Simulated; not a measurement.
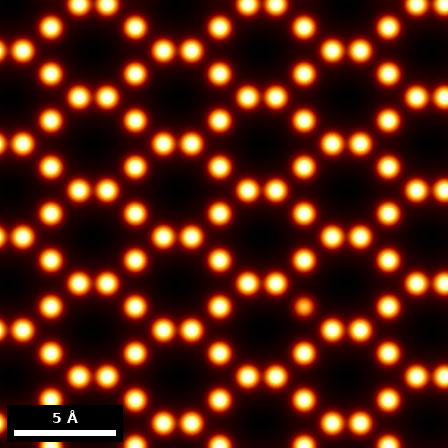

Z-contrast image of K (P6_3/mmc, No. 194) along [101]. Simulation: incoherent imaging, intensity Z^1.6 per atom, probe width 0.69 Å, thin sample. The probe carries 15 % of its weight in a tail 2.5 times as wide. The display is stretched by a gamma of 0.65; percentages refer to the linear signal.

The sample is 2 repeats (32.5 Å) thick. One point defect was put into the perfect crystal, without relaxing the atoms around it. Brightness is counted from the darkest point of the image. Host structure: the geometry relaxed with DFT r2SCAN, scalar-relativistic, plane waves, PAW.

Where is the defect (in Å from the left and the top edge), and what does its contrast suggest?

Answer. At about 15 Å from the left and 15 Å from the top. The column is dimmer, which points to a vacancy or a lighter atom. The column holds 2 atoms (K) through the sample, and one K atom is missing, so its peak drops to about 50 % of that of its equals.

Cost: the r2SCAN cell relaxation behind this (4 atoms in its input) took 3.1 min of wall time on one thread (processor not recorded). The program was a development build.
